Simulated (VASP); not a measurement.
# Energy of Ta2C along an even scaling of the cell

System: Ta2C (3 atoms in the cell).
Method: Kohn-Sham DFT of a periodic cell, PBEsol, VASP PAW PBE potentials, recommended, no spin polarisation (VASP 6.6.1).

The 7 runs differ only in the geometry, by an even scaling of the cell at fixed fractional positions. The structure derives from an entry of the Crystallography Open Database.

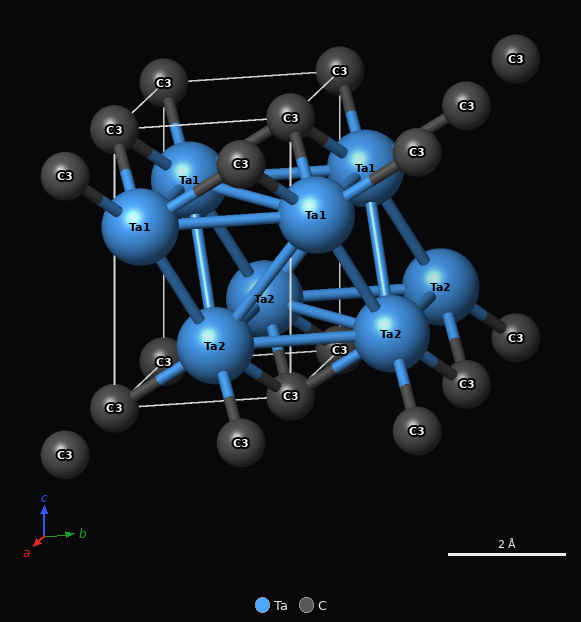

Figure 1. The structure of run 4 (ball-and-stick view of the cell of the calculation, repeated 2 × 2 × 1, seen slightly off an axis; atoms are numbered from 1 in the order of the input). An atom can appear more than once, as a periodic image.

### INCAR of run 4
```
SYSTEM = Ta2C
PREC     = Accurate       ! precision mode
ENCUT    = 520            ! plane-wave cutoff, eV
EDIFF    = 1E-7           ! SCF threshold, eV
ISMEAR   = -1             ! smearing method
SIGMA    = 0.05           ! smearing width, eV
LREAL    = .False.        ! projectors in reciprocal space
LASPH    = .True.         ! aspherical terms in the spheres
NELM     = 60             ! most SCF steps
ALGO     = Normal         ! electronic algorithm
ISIF     = 2              ! what is computed and relaxed
LWAVE    = .False.        ! write WAVECAR
LCHARG   = .False.        ! write CHGCAR
GGA      = PS             ! functional
NBANDS   = 20             ! bands
```

### KPOINTS of run 4
```
Automatic mesh
0
Gamma
  10 10 6
  0 0 0
```

### POSCAR of run 4
```
Ta2C
1.0
    3.1059000000      0.0000000000      0.0000000000
   -1.5529500000      2.6897883016      0.0000000000
    0.0000000000      0.0000000000      4.9464000000
Ta C
2 1
Direct
    0.6666666667      0.3333333333      0.7479900000
    0.3333333333      0.6666666667      0.2520100000
    0.0000000000      0.0000000000      0.0000000000
```

Command:
```bash
cat potpaw_PBE.64/Ta_pv/POTCAR potpaw_PBE.64/C/POTCAR > POTCAR
mpirun -np 1 vasp_std > vasp.out
```

Run 3 differs from it as follows:
```diff
-    3.1059000000      0.0000000000      0.0000000000
-   -1.5529500000      2.6897883016      0.0000000000
-    0.0000000000      0.0000000000      4.9464000000
+    3.0850544055      0.0000000000      0.0000000000
+   -1.5425272027      2.6717354872      0.0000000000
+    0.0000000000      0.0000000000      4.9132016843
```

### Results, with one run withheld

```tsv
run	volume per atom (Å³)	free energy per atom, from the lowest run given (meV)	pressure (GPa)
1	12.948	35.11	17.15
2	13.223	11.90	9.86
3	13.499	?	?
4	13.774	0.00	−2.62
5	14.050	9.07	−7.94
6	14.325	26.84	−12.74
7	14.601	52.44	−17.07
```

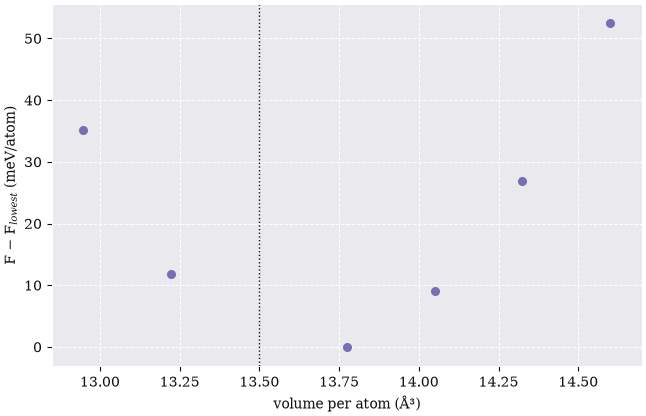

Figure 2. Free energy per atom of the runs given; the dotted line marks run 3.

Estimate the energy of run 3 from the others.

A cubic polynomial in V^(−2/3) (the Birch–Murnaghan form), fitted to the 6 runs given, misses them by at most 0.02 meV per atom. With x = V^(−2/3) − 0.17382 Å⁻², it reads F = 0.43565 − 2285.8 x + 9.0882e+05 x² + 6.7757e+05 x³ (meV per atom). At run 3 it gives 0.57 meV per atom, and the run itself gives 0.59. The slope of the fit gives a pressure −dF/dV of 3.34 GPa there, and the run prints 3.30 GPa. The fit has its minimum at 13.651 Å³ per atom, where V d²F/dV² gives 291 GPa. Cell shape and fractional positions are held, so this is the stiffness under even scaling; the relaxed bulk modulus wasn't computed.

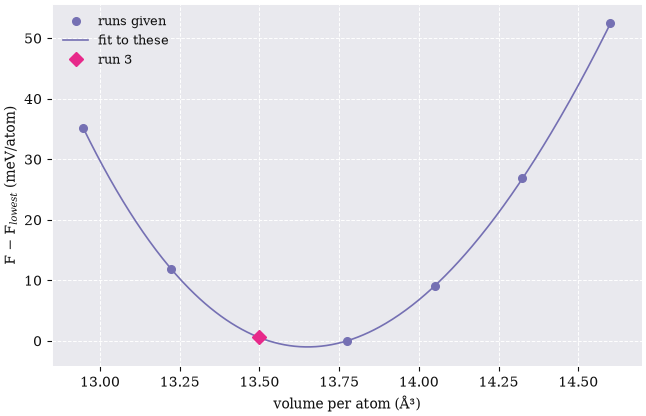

Figure 3. The fit and the withheld run.

### OSZICAR and lines of OUTCAR (run 3)
```
N       E                     dE             d eps       ncg     rms          rms(c)
DAV:   1     0.196664276573E+03    0.19666E+03   -0.14743E+04  2880   0.136E+03
DAV:   2    -0.322476267803E+02   -0.22891E+03   -0.22346E+03  3272   0.380E+02
DAV:   3    -0.405481463529E+02   -0.83005E+01   -0.82133E+01  3664   0.647E+01
DAV:   4    -0.406388029234E+02   -0.90657E-01   -0.90007E-01  3572   0.658E+00
DAV:   5    -0.406395776101E+02   -0.77469E-03   -0.77448E-03  3592   0.587E-01    0.292E+01
DAV:   6    -0.369411227602E+02    0.36985E+01   -0.17124E+01  3644   0.238E+01    0.125E+01
DAV:   7    -0.367458321418E+02    0.19529E+00   -0.13966E+00  3192   0.730E+00    0.588E+00
DAV:   8    -0.367028867584E+02    0.42945E-01   -0.17157E-01  3492   0.276E+00    0.529E-01
DAV:   9    -0.366985626736E+02    0.43241E-02   -0.22433E-02  3416   0.907E-01    0.185E-01
DAV:  10    -0.366982208728E+02    0.34180E-03   -0.32915E-03  3616   0.450E-01    0.553E-02
DAV:  11    -0.366981641316E+02    0.56741E-04   -0.35455E-04  3384   0.117E-01    0.263E-02
DAV:  12    -0.366981645659E+02   -0.43432E-06   -0.22816E-05  3284   0.355E-02    0.688E-03
DAV:  13    -0.366981642775E+02    0.28843E-06   -0.34369E-06  3440   0.120E-02    0.435E-03
DAV:  14    -0.366981640366E+02    0.24088E-06   -0.98857E-07  3392   0.643E-03    0.508E-04
DAV:  15    -0.366981640384E+02   -0.17644E-08   -0.35839E-08  1752   0.138E-03
   1 F= -.36698164E+02 E0= -.36694744E+02  d E =-.684028E-02
[... from OUTCAR:]
  free energy    TOTEN  =       -36.69816404 eV
  energy without entropy =      -36.69132376  energy(sigma->0) =      -36.69474390
 E-fermi :   6.5793     XC(G=0): -12.9832     alpha+bet :-14.3046
  free  energy   TOTEN  =       -36.6981640384 eV
  energy  without entropy=      -36.6913237624  energy(sigma->0) =      -36.69474390
```

Notes: Spin–orbit coupling is left out, which matters for Ta.

Wall times with 3 atoms in the input: PBEsol single point, 30 s; PBEsol equation of state (6 runs), 26 to 33 s each. They ran on one MPI rank of Intel Xeon 6975P-C (Granite Rapids). This isn't a like-for-like benchmark. The hosts were shared with other jobs, which can slow a run.
